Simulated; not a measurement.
# Bi4Se3: what the fields show

The calculation's input:

```
crystal:
  lattice:
    - [2.1350003304, 1.2326430154, 13.33333]
    - [-2.1350003304, 1.2326430154, 13.33333]
    - [0.0, -2.4652860309, 13.33333]
  atoms:
    - { symbol: Bi, position: [0.1445, 0.1445, 0.1445] }
    - { symbol: Bi, position: [0.8555, 0.8555, 0.8555] }
    - { symbol: Bi, position: [0.287, 0.287, 0.287] }
    - { symbol: Bi, position: [0.713, 0.713, 0.713] }
    - { symbol: Se, position: [0.417, 0.417, 0.417] }
    - { symbol: Se, position: [0.583, 0.583, 0.583] }
    - { symbol: Se, position: [0.0, 0.0, 0.0] }
basis:
  ecutwfc: 420
kpoints:
  mp_grid: { grid: [12, 12, 12] }
hamiltonian:
  xc: lda
scf:
  occupations: { method: gaussian, width: 0.1 }
output:
  forces: true
  stress: true
  eigenvalues: true
  write_density: true
  write_potential: true
  elf: true
  volumetric_format: npy
relax:
  adjacent_minimum: "off"
  f_tol: 0.005
  max_steps: 80
  cell: { stress_tol: 0.05 }
```

Launched as:

```sh
dft run input.yaml --threads 4 --pin off --max-ram 12288MiB --backend cpu --events-out ev --progress --plain --runs-dir out
```

Below, planes, directions and counts refer to the conventional cell (a = 4.23 Å, b = 4.23 Å, c = 38.90 Å, α = 90.00°, β = 90.00°, γ = 120.00°).

The fields are those of the run's last geometry, not of the input's.

Space group R-3m.

Theory: DFT LDA, scalar-relativistic, plane waves, PAW.

Core electrons are frozen (PAW), and the valence fields are smoothed inside the atomic spheres.

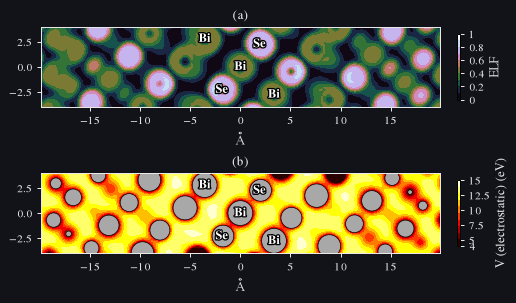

Figure 1. (a) ELF; (b) electrostatic potential (local pseudopotential plus Hartree) felt by an electron on the (111) plane of the conventional cell. Grey discs cover the atomic cores in the potential map.

Read the bonding off the picture.

The section cuts through Bi and Se sites. Atoms just off the plane (Bi, 0.3 Å away and Se, 0.3 Å away) can leave unmarked features too. Bi–Se (2.88 Å): the ELF is about 0.45 at the midpoint. Bi–Se (3.04 Å): the ELF is about 0.30 at the midpoint. The features right at Bi lie inside the PAW spheres, where the map follows smoothed inner orbitals and isn't to be read closely. Outside the cores the potential energy rises away from the atoms and is highest about 2.6 Å from the nearest atoms; its zero is arbitrary.

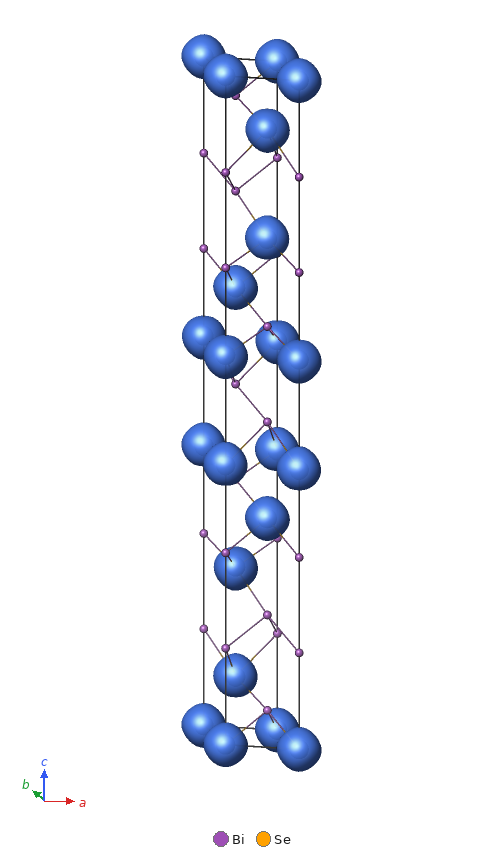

Figure 2. Isosurface of the electron localisation function at 0.65 (blue), seen slightly off an axis. Only the valence region is drawn (cores and ρ < 0.01 e/Å³ removed). Sticks mark near contacts.

What do the ELF domains correspond to?

The surface consists of nine regions wrapped around Se (the valence shell of each), counted in one cell of 21 atoms. Regions shared between cells count once. Along the contacts the grid gives the following. Bi–Bi (3.00 Å): the ELF reaches about 0.50 near the midpoint.

Metal or insulator at this level of theory?

It has no gap at the Fermi level in this calculation.

Run time: a run of the LDA cell relaxation behind this (7 atoms in its input) took 6.1 min of wall time on 4 threads of virtual AMD Turin (Zen 5), with a peak memory of 1.9 GiB. The host was shared, so the time is rough. The program was a development build.
